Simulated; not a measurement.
The structure in question:

```yaml
crystal:
  lattice:
    - [4.68773, 0.00000, 0.00000]
    - [0.00000, 4.68773, 0.00000]
    - [0.00000, 0.00000, 4.68773]
  atoms:
    - { symbol: Sn, position: [0.00000, 0.50000, 0.50000] }
    - { symbol: Sn, position: [0.50000, 0.00000, 0.50000] }
    - { symbol: Sn, position: [0.50000, 0.50000, 0.00000] }
    - { symbol: Pr, position: [0.00000, 0.00000, 0.00000] }
```

**What does this file describe?**

This is PrSn3. Space group Pm-3m (No. 221), lattice primitive cubic. It belongs to the family called Cu₃Au (L1₂) type. Atoms per cell: 4 (1 Pr, 3 Sn). Each Sn is bonded to eight Sn and four Pr in a cuboctahedral arrangement (3.31 Å to Sn, 3.31 Å to Pr). Pr is linked to twelve Sn in a cuboctahedral arrangement at 3.31 Å. The bonds build a three-dimensional framework.

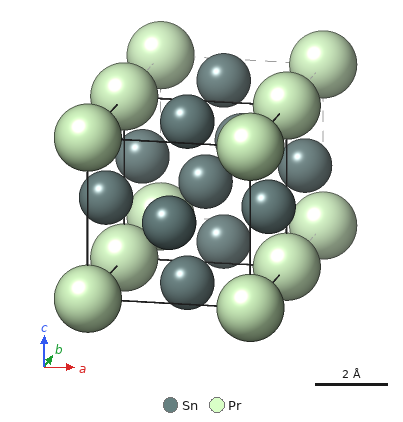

View slightly off an axis, drawn as a spheres-only model. The structure is repeated 1×2×1 times; solid lines mark one conventional unit cell.

Provenance: a structure as deposited in the Crystallography Open Database, scaled to 97.7 % of the listed volume; not relaxed. It went into a calculation with the program.

Timing: the run behind this (8 atoms in its input) took 12 min of wall time on one thread (processor not recorded). The program was a development build.
